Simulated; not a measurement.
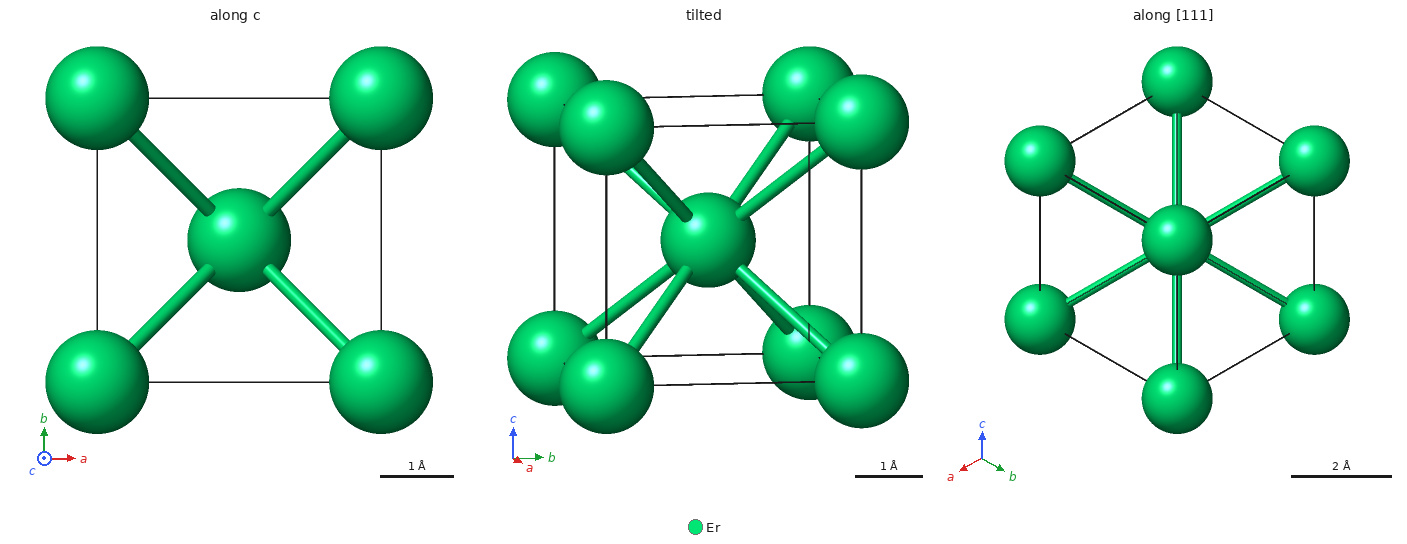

Crystal structure, ball-and-stick style, seen along the c axis, slightly off an axis and along [111]. The edges of the conventional unit cell are marked.

Treated as bonds: Er–Er up to 3.77 Å (cut-off distances).

**Give the number of atoms in the outlined cell.**

2 (erbium), counting shared atoms by their share.

**Lattice type?**

Body-centred cubic.

**Which prototype does it follow?**

Body-centred cubic (W type).

**What is the coordination of Er?**

Each Er has eight Er in a cubic arrangement at about 3.4 Å.

**Describe the connectivity.**

The bonds build a three-dimensional framework.

Origin of the cell: a structure listed in the Materials Project. The cell was then strained or its atoms displaced on purpose. A calculation with the program used it as input.

The run behind this took 51 s of wall time on one thread (processor not recorded). The program was a development build.
